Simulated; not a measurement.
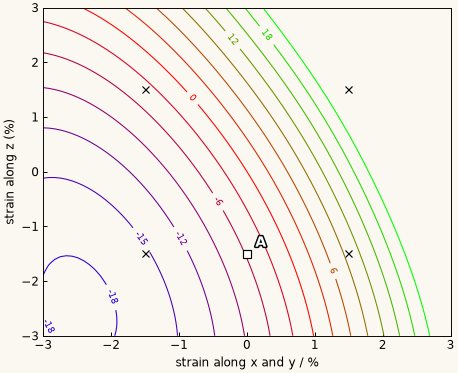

CsCaF3 (Pm-3m, No. 221; 5 atoms in the cell). 
- The cell is strained homogeneously, by one strain along x and y and another along z, with fractional coordinates fixed (x, y and z along the cube axes).
- Coordinates scanned: (1) strain along x and y; (2) strain along z.
- Grid: 5 × 5 points. At 4 points there is no value.
- Points are written as (first, second).
- Energies: meV/atom, counted from the unstrained cell.
- The reference cell is the one listed in the database, not relaxed at this level.
- All numbers below come from DFT LDA, scalar-relativistic, plane waves, PAW. Settings: cutoff 420 eV, k-mesh 6×6×6, gaussian smearing 0.05 eV, no spin polarisation.

Drawn: contour lines labelled in meV/atom (none above 21), crosses at grid points without a value, the point A. Between grid points the surface is interpolated.

### Is A at rest? If not, where is it pushed?

A, at (0.0 %, −1.5 %), is not a stationary point. The computed force is 8.6 meV/atom for each 1 % towards smaller values of strain along x and y and 3 meV/atom for each 1 % towards smaller values of strain along z.
